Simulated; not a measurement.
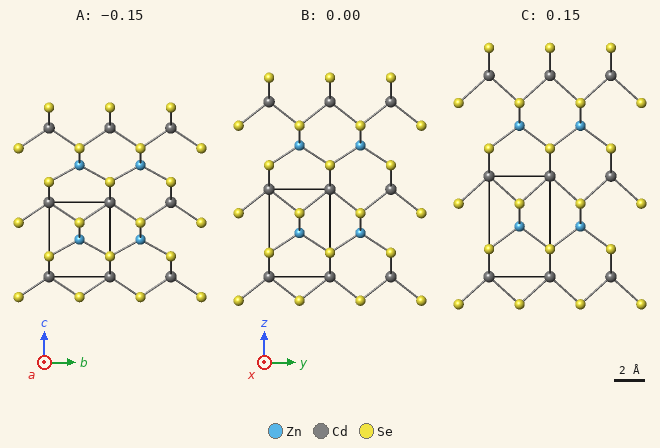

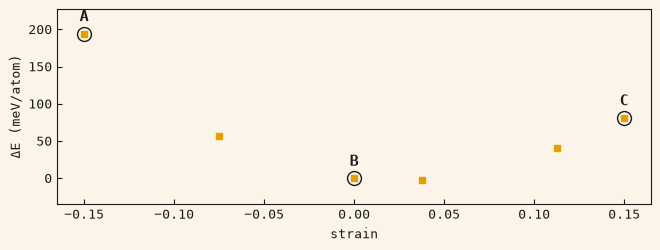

A crystal of ZnCdSe₂ (P-4m2): the cell is strained along z alone, with the atoms kept at their fractional coordinates. x, y and z are the Cartesian axes of the input. The lettered frames are marked on the plot. Style: ball-and-stick. Shown: the cell of the calculation, repeated 2 × 2 × 2 with one cell outlined, along the a axis.

All numbers below come from an electronic-structure code, DFT PBE, scalar-relativistic, plane waves, PAW. Set-up: plane-wave cutoff 420 eV; k-point mesh 8 × 8 × 6; occupations gaussian; smearing width 0.05 eV; no spin polarisation. Energies (free energies at the smearing named) are counted from the cell as listed in its source, which wasn't relaxed.

Question: Describe the profile.

Answer: The lowest computed point lies at the strain 0.0375 (−1.8 meV/atom). The end points stand at 194.3 meV/atom (−0.15) and 81.1 meV/atom (0.15). The unrelaxed reference is under a pressure of 1.7 GPa, which tilts the curve. The distortion keeps the space group P-4m2. At the strain −0.15 the cell of the drawing goes c 5.962 → 5.068 Å.

The computed points:

| strain | ΔE (meV/atom) |
| --- | --- |
| −0.1500 | 194.3 |
| −0.0750 | 56.7 |
| 0.0000 | 0.0 |
| 0.0375 | −1.8 |
| 0.1125 | 40.3 |
| 0.1500 | 81.1 |

Timing: 6 of the runs behind this (PBE single point; inputs of 4 atoms) needed 15 to 20 s of wall time each (median 18 s), on one thread (processor not recorded). The program was a development build.
